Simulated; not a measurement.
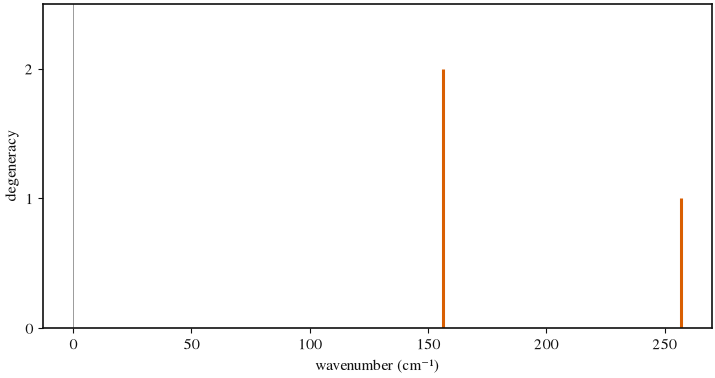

How it was computed, with an electronic-structure code: harmonic phonon frequencies at the zone centre with atoms at rest in the given cell, without the long-range term of polar modes, the three translations left out, imaginary frequencies are negative; plane waves with PAW datasets, Γ-centred k mesh. Level: LDA, no spin polarisation.

- wave cutoff: 420 eV
- k mesh: 18×18×10
- occupations: Fermi–Dirac
- smearing width: 0.15 eV
- pressure: 0 GPa
- phonon method: linear response

Structure:
```xyz
2
Lattice="2.6723 0.0000 0.0000 -1.3362 2.3143 0.0000 0.0000 0.0000 4.3062" Properties=species:S:1:pos:R:3 pbc="T T T"
Rh    1.3362    0.7714    3.2297
Rh    0.0000    1.5429    1.0766
```

Caption: Zone-centre optical phonon frequencies (the three acoustic modes are left out) for Rh, space group P6_3/mmc (No. 194).

No frequency is imaginary, so the structure is stable to these displacements (zone-boundary modes weren't tested here). The highest mode lies at 257.1 cm⁻¹. The optical modes lie at 156.2 (×2), 257.1 cm⁻¹.

Caveats: metal sensitive to the k mesh.

The LDA phonon run behind this needed 39 s of wall time on one thread of Intel Xeon 6975P-C (Granite Rapids), with a peak memory of 1.2 GiB. The command was `dft run input.yaml --threads 1 --pin off --max-ram 3072MiB --backend cpu --events-out ev --progress --plain --runs-dir out`. The host was shared, so the time is rough. The program was a development build.
